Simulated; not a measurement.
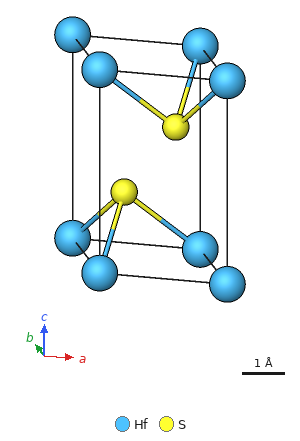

Lattice vibrations of solid HfS2 relaxed at 30 GPa, space group P-3m1 (No. 164), at the zone centre. Style: ball-and-stick. Shown: the cell of the calculation, slightly off an axis.

All numbers below come from DFT LDA, scalar-relativistic, plane waves, PAW. (plane-wave cutoff 420 eV; k-point mesh 18 × 18 × 8; occupations fermi dirac; smearing width 0.15 eV; target pressure 30 GPa; no spin polarisation)

The frequencies depend somewhat on the k-mesh and the smearing.

### Give the spectrum at this point.

The calculation's cell holds 3 atoms, so there are 6 optical modes, in 4 levels. The optical modes span E_u + E_g + A₂u + A₁g. No level is unstable.

```tsv
level	symmetry	frequency (cm⁻¹)	activity
1	E_u	222	infrared-active
2	E_g	287	Raman-active
3	A₂u	393	infrared-active
4	A₁g	442	Raman-active
```

In this calculation the crystal has no gap, so free carriers would screen its infrared response.

The modes drawn as arrows (one member of each degenerate set):

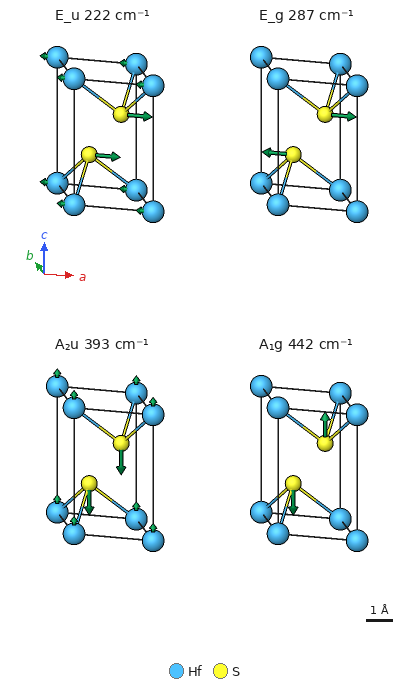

The LDA phonon run behind this took 3.2 min on one thread of Intel Xeon 6975P-C (Granite Rapids), with a peak memory of 2.1 GiB. Launch command: `dft run input.yaml --threads 1 --pin off --max-ram 3072MiB --backend cpu --events-out ev --progress --plain --runs-dir out`. The host was shared, and the program was a development build.
